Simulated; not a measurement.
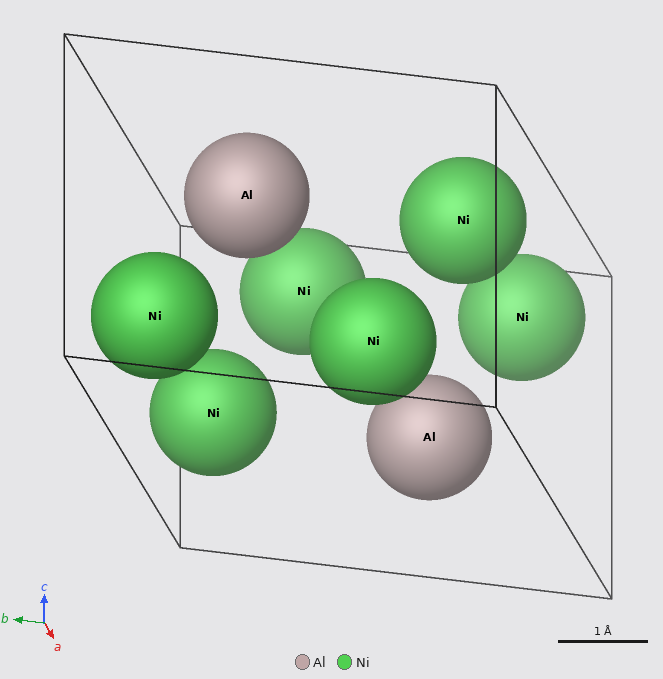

An orthographic spheres-only view of the structure, from a general direction. The box is the conventional unit cell; atoms on or close to its faces, edges and corners are drawn wherever they repeat.

AlNi3, space group P6_3/mmc (No. 194), a = 5.07 Å, b = 5.07 Å, c = 4.08 Å, α = 90.00°, β = 90.00°, γ = 120.00°.

All computed values are from DFT PBE, scalar-relativistic, plane waves, PAW. Settings: a kinetic-energy cutoff of 420 eV, k-points on a 12×12×8 grid, Gaussian smearing of 0.15 eV, collinear spins.

### Metal or not?

No gap: in this calculation bands cross the Fermi level.

### Which way would the volume go on relaxing?

The computed pressure is 0.0 GPa, close to zero.

Its origin is a structure listed in the Materials Project. Earlier steps of the study may have refined or changed the cell and positions. It went into a calculation with the program.

Time and hardware: the PBE single point behind this (8 atoms in its input) took 63 s of wall time on 2 threads of Intel Xeon Platinum 8259CL (Skylake/Cascade Lake), with a peak memory of 1.1 GiB. The host was shared, so the time is rough. The program was a development build.
